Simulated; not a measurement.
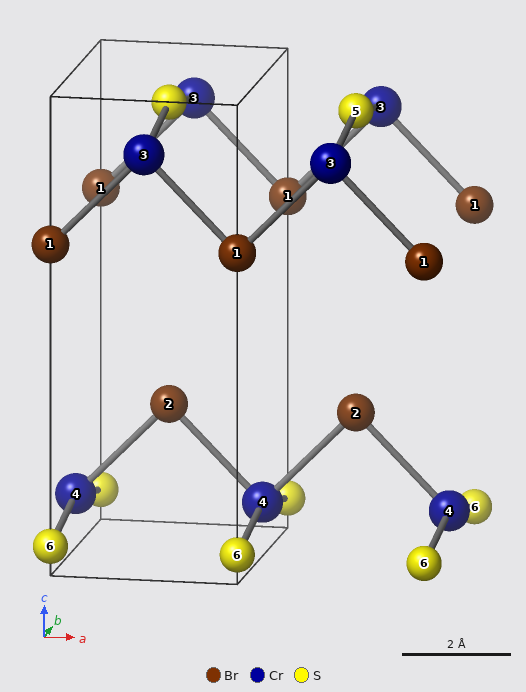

Reference structure: crystalline CrSBr (built on the CrSBr-type type). A ball-and-stick model of the cell of the calculation, repeated 2 × 1 × 1 with one cell outlined, seen slightly off an axis.

The calculation used an electronic-structure code, DFT PBE, spin-orbit coupling, plane waves, PAW. Settings: plane-wave cutoff 420 eV; k-point mesh 8 × 6 × 4; occupations gaussian; smearing width 0.05 eV; spin-orbit.

The variant: The cell is strained by +1.5 % along [0 2 1], −1.5 % along [0 2 −1], none along the third axis (volume 0.0 %), the atoms keeping their fractional coordinates. No relaxation follows.

Input file:
```yaml
crystal:
  lattice:
    - [3.5477994393, 0.0, 0.0]
    - [0.0, 4.7355521767, 0.0710332827]
    - [0.0, 0.1374287137, 9.161914245]
  atoms:
    - { symbol: Br, position: [0.0, 0.0, 0.6914991345] }
    - { symbol: Br, position: [0.5, 0.5, 0.3085008655] }
    - { symbol: Cr, position: [0.5, 0.0, 0.8875754482], spin: 2.92, spin_axis: [0.0, 0.0, 1.0] }
    - { symbol: Cr, position: [0.0, 0.5, 0.1124245518], spin: 2.92, spin_axis: [0.0, 0.0, 1.0] }
    - { symbol: S, position: [0.5, 0.5, 0.938185729] }
    - { symbol: S, position: [0.0, 0.0, 0.061814271] }
basis:
  ecutwfc: 420
  ecutrho_ratio: 4
kpoints:
  mp_grid: { grid: [8, 6, 4] }
hamiltonian:
  xc: pbe
scf:
  occupations: { method: gaussian, width: 0.05 }
output:
  forces: true
  stress: true
  eigenvalues: true
  populations: true
magnetization:
  noncollinear: true
  spin_orbit: true
```

Command:
```bash
dft run input.yaml --threads 4 --pin off --max-ram 7168MiB --backend cpu --events-out ev --progress --plain --runs-dir out
```

What is the effect?

Near-neighbour distances before and after: Cr–S 2.413 → 2.399 to 2.427 Å. The space group (tolerance 0.01 Å) goes from Pmmn (No. 59) to P2_1/m (No. 11). Energy change: +1.3 meV per atom. Pressure: 0.0 GPa before, 0.0 GPa after. The principal stresses (compression positive) are 0.6 GPa along [0 2 −1], −0.5 GPa along [0 2 1], none along the third axis. The largest forces, 0.079 eV/Å, act on S5 and S6; on S5 it points along +b. The absolute magnetisation stays at 6.65 μB per cell. The gap on the k-mesh: 0.45 eV before, 0.46 eV after.

Drawn alike, the variant:

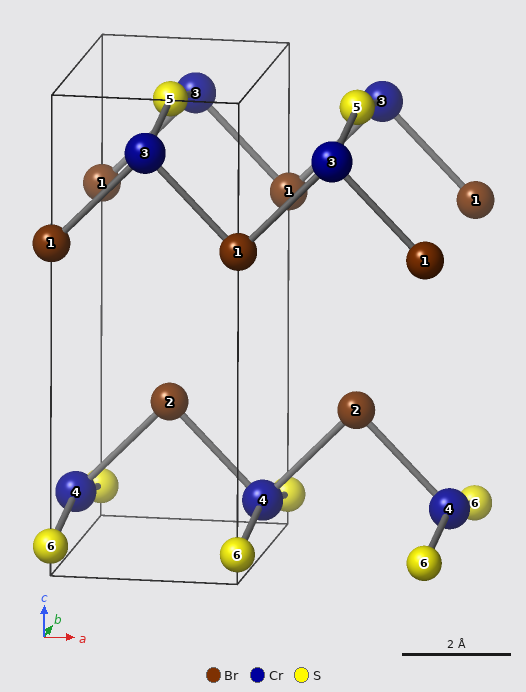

Limits of the set-up: without a dispersion correction the spacing of layers or molecules that only dispersion holds together is unreliable.

Wall times with 6 atoms in the input: PBE single point with spin-orbit coupling, 29 s; PBE fixed-volume relaxation with spin-orbit coupling, 82 s. They ran on 4 threads of AMD EPYC 9R45 (Zen 5). This isn't a like-for-like benchmark. The hosts were shared with other jobs. The program was a development build.
